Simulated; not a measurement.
## A series of single points on AlRu

System: AlRu (Pmmm, 2 atoms in the cell).
Method: DFT PBEsol, scalar-relativistic, plane waves, PAW, no spin polarisation.

The 5 runs differ only in the geometry, by a strain of the cell at fixed fractional positions. Against run 3, the strain is εxx = −0.93 η and εyy = η. The structure derives from an entry of the Crystallography Open Database.

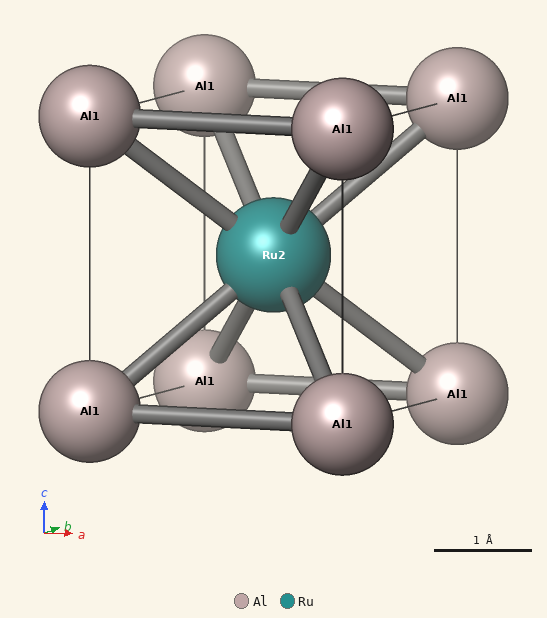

Figure 1. The structure of run 3 (ball-and-stick view of the cell of the calculation, set on other vectors, seen slightly off an axis; atoms are numbered from 1 in the order of the input). An atom can appear more than once, as a periodic image.

### Input of run 3
```yaml
crystal:
  lattice:
    - [3.0880231162, 0.0, 0.0]
    - [0.0, 2.8647925294, 0.0]
    - [0.0, 0.0, 2.9764078228]
  atoms:
    - { symbol: Al, position: [0.0, 0.0, 0.0] }
    - { symbol: Ru, position: [0.5, 0.5, 0.5] }
basis:
  ecutwfc: 420
kpoints:
  mp_grid: { grid: [20, 20, 20] }
hamiltonian:
  xc: pbesol
scf:
  occupations: { method: gaussian, width: 0.15 }
output:
  forces: true
  stress: true
  eigenvalues: true
```

Command:
```bash
dft run input.yaml --threads 1 --pin off --max-ram 2560MiB --backend cpu --events-out ev --progress --plain --runs-dir out
```

Run 4 differs from it as follows:
```diff
-    - [3.0880231162, 0.0, 0.0]
-    - [0.0, 2.8647925294, 0.0]
+    - [2.7531772361, 0.0, 0.0]
+    - [0.0, 3.1996384095, 0.0]
```

### Results, with one run withheld

```csv
run,strain parameter η (%),"free energy per atom, from the lowest run given (meV)",pressure (GPa)
1,−5.8390,118.44,5.27
2,−1.9429,26.90,1.80
3,0.0000,0.00,0.78
4,11.6883,?,?
5,19.4805,340.25,14.77
```

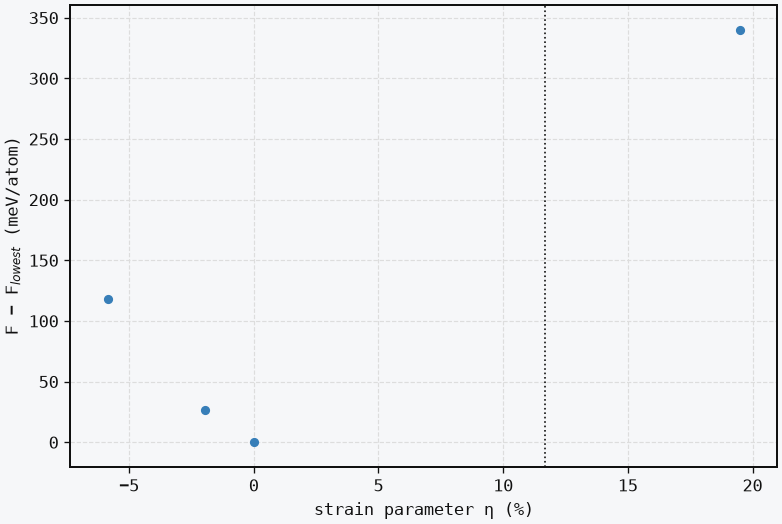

Figure 2. Free energy per atom of the runs given; the dotted line marks run 4.

What should run 4 give?

A quadratic polynomial in the coordinate, fitted to the 4 runs given, misses them by at most 0.76 meV per atom. With x = η − 2.9246, it reads F = −21.748 − 2.8757 x + 1.4944 x² (meV per atom). At run 4 it gives 67.82 meV per atom, and the run itself gives 66.21. The fit has its minimum at η = 3.8868 %.

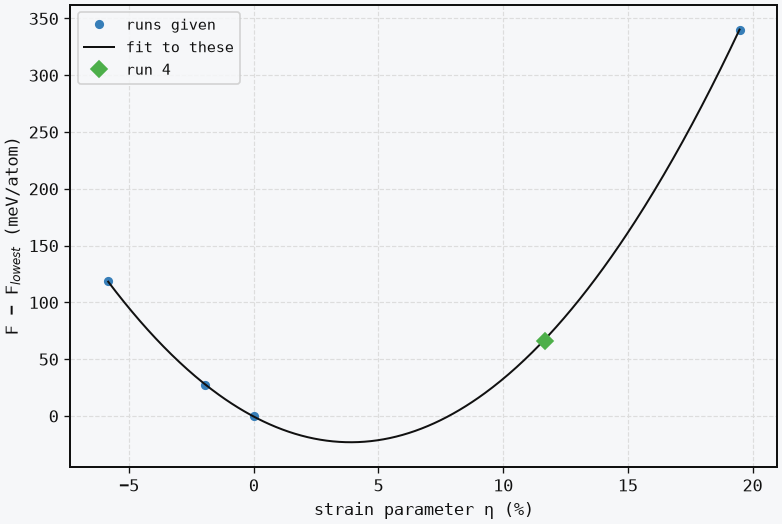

Figure 3. The fit and the withheld run.

### Output, shortened to warnings, some set-up lines, iterations and results (run 4)
```
Basis set: ecut = 420 eV, 515 PW (Γ), exchange–correlation on 40×48×40 points (8 copies of the dense FFT grid, shifted against one another)
Symmetry: 8 space group operations
k-points: 1331 of 8000
Initial density: superposition of atomic densities (neutral atoms: chi_scale 0, normalization atom), corrected by the library's trained network
[...]
SCF iter   1: F=—  HF=-6342.145855 eV  |F-HF|=—  |Δ(HF+E_count)|=         —  Δρ=9.08e-3  dr2=2.41e-2  ethr=1.77e-3  ⟨swp⟩=5.0  Hψ=94053  notcnv=0
SCF iter   2: F=—  HF=-6342.142277 eV  |F-HF|=—  |Δ(HF+E_count)|=   3.58e-3  Δρ=5.10e-3  dr2=8.62e-3  ethr=1.27e-4  ⟨swp⟩=1.1  Hψ=29389  notcnv=0
SCF iter   3: F=—  HF=-6342.140382 eV  |F-HF|=—  |Δ(HF+E_count)|=   1.89e-3  Δρ=5.13e-4  dr2=6.28e-5  ethr=4.53e-5  ⟨swp⟩=2.4  Hψ=27520  notcnv=0
SCF iter   4: F=—  HF=-6342.140379 eV  |F-HF|=—  |Δ(HF+E_count)|=   3.02e-6  Δρ=1.28e-4  dr2=3.33e-6  ethr=3.31e-7  ⟨swp⟩=2.0  Hψ=27276  notcnv=0
SCF iter   5: F=—  HF=-6342.140379 eV  |F-HF|=—  |Δ(HF+E_count)|=   3.48e-7  Δρ=4.79e-5  dr2=4.21e-7  ethr=1.75e-8  ⟨swp⟩=2.8  Hψ=31000  notcnv=0
SCF iter   6: F=-6342.140379 eV  HF=-6342.140379 eV  |F-HF|=7.19e-10  |Δ(HF+E_count)|=   1.43e-7  Δρ=3.35e-6  dr2=9.08e-10  ethr=5.26e-10  ⟨swp⟩=4.8  Hψ=69761  notcnv=0
SCF 1 converged in 6 iterations: F = -6342.140379 eV  dr2 = 9.08e-10
SCF converged after 6 iterations
Free energy (F): -6342.140379 eV
Harris-Foulkes:  -6342.140379 eV  (|F-HF|=7.19e-10)
Internal energy: -6342.123928 eV  (E = F + TS)
E sigma→0 (E₀):  -6342.132153 eV
Entropy (-TS):   -0.016451 eV (-8.225 meV/atom)
Fermi energy:    16.543955 eV
--- Per-component energies (eV) ---
  E_band       = -114.397681
  E_kinetic    = 544.373770
  E_local      = -1793.334558  (includes V_loc(G=0)·N_el)
  E_nonlocal   = 356.832100
  E_hartree    = 638.182854
  E_xc         = -231.184304
  E_vxc        = -270.839057  (∫ρ·V_xc dr)
  E_paw        = -3855.488409  (= ΣΔE_a)
  E_vpaw       = -227.795486  (= ΣTr[D̂ρ^β])
  E_aug_tail   = -0.000190  (compensation charges beyond the density's cutoff)
  E_ewald      = -2001.777626
  E_core_change = 0.272435  (= ΣΔE_core)
  E_smearing   = -0.016451  (= −TS)
  E_closure    = -0.000000  (closes the sum)
  Σ components = -6342.140379   (vs F -6342.140379, Δ=0.00e0)
--- Forces (eV/Å), atoms counted from 1 ---
  atom   1  Al     0.00000000     0.00000000     0.00000000
  atom   2  Ru    -0.00000000     0.00000000     0.00000000
  max |Σ_I F_I| component: 1.24e-29 eV/Å
--- Stress (GPa, compression-positive) ---
       19.026985      -0.000000       0.000000
       -0.000000      -9.876667      -0.000000
        0.000000      -0.000000       0.725398
  P = ⅓ Tr σ = 3.2919 GPa (32.919 kbar)
```

Time and hardware: 5 timed runs behind this (PBEsol single point; inputs of 2 atoms) took 8.8 to 12 s of wall time each (median 9.1 s), on one thread of AMD EPYC 9R45 (Zen 5). The hosts were shared, and the program was a development build.
